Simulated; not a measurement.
WSe₂

Input

```
crystal:
  lattice:
    - [-3.2789854852, 0.0, 0.0]
    - [-1.6394927426, -2.8396847288, 0.0]
    - [-0.4098731856, -0.7099211822, 14.0112373504]
  atoms:
    - { symbol: W, position: [0.0, -0.1875, 0.75] }
    - { symbol: W, position: [0.0, -0.0625, 0.25] }
    - { symbol: Se, position: [0.3333333333, 0.1157642268, 0.8702764262] }
    - { symbol: Se, position: [0.3333333333, 0.2407642268, 0.3702764262] }
    - { symbol: Se, position: [0.3333333333, 0.3009024399, 0.1297235738] }
    - { symbol: Se, position: [0.3333333333, 0.1759024399, 0.6297235738] }
basis:
  ecutwfc: 420
kpoints:
  mp_grid: { grid: [9, 9, 2] }
hamiltonian:
  xc: pbe
  pseudopotentials: { kind: paw, paw: { folder: soft_1 } }
  dispersion: d3bj
scf:
  occupations: { method: gaussian, width: 0.05 }
output:
  forces: true
  stress: true
  eigenvalues: true
  write_density: true
  write_potential: true
  elf: true
  volumetric_format: npy
```

Command:

```sh
dft run input.yaml --threads 2 --pin off --max-ram 4096MiB --backend cpu --events-out ev --progress --plain --runs-dir out
```

Below, planes, directions and counts refer to the conventional cell (a = 3.28 Å, b = 5.68 Å, c = 14.04 Å, α = 90.00°, β = 93.35°, γ = 90.00°).

Space group C2; a point of a scan over the structure, not its minimum; a cell that goes back to a database of computed crystals (as listed there, or changed since), not necessarily the ambient phase; PAW files of the earlier set (soft_1).

Computed with an electronic-structure code, DFT PBE+D3(BJ), scalar-relativistic, plane waves, PAW.

Core electrons are frozen (PAW), and the valence fields are smoothed inside the atomic spheres.

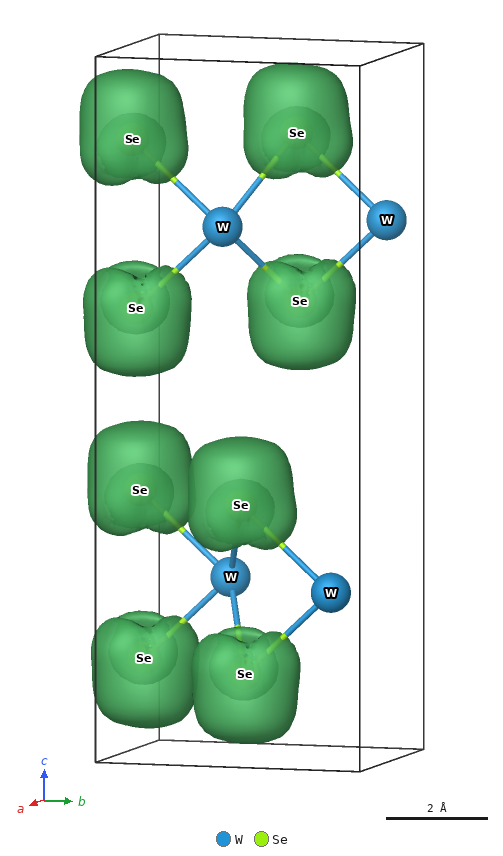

Figure 1. Isosurface of the electron localisation function at 0.7 (green), seen at an oblique angle. Only the valence region is drawn (cores and ρ < 0.01 e/Å³ removed). Sticks mark near contacts.

### What do the ELF domains correspond to?

The ELF exceeds this value in eight regions wrapped around Se (the valence shell of each), counted in one cell of 12 atoms. Regions shared between cells count once. Along the contacts the grid gives the following. W–Se (2.53 Å): the ELF is about 0.55 at the midpoint.

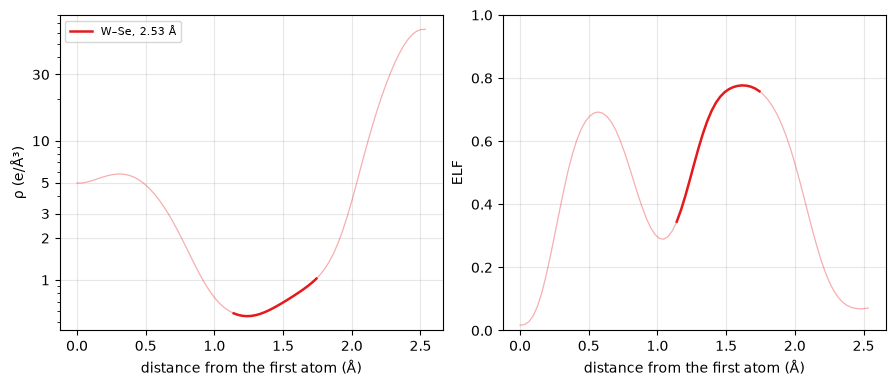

Figure 2. Valence pseudo-density and ELF along straight lines between neighbouring atoms. Thin, pale parts lie inside the atomic spheres.

### What can be read from the curves?

W–Se (2.53 Å): the density is about 0.55 e/Å³ at the midpoint; the ELF is about 0.55 at the midpoint.

### Does the calculation make it a metal, or give it a gap?

It is gapped, with a Kohn–Sham gap of 1.4 eV on the k-point mesh, an upper bound to the gap of this method.

The PBE+D3(BJ) single point behind this (6 atoms in its input) needed 46 s of wall time on 2 threads of Arm Neoverse N1, with a peak memory of 0.55 GiB. The host was shared with other jobs. The program was a development build.
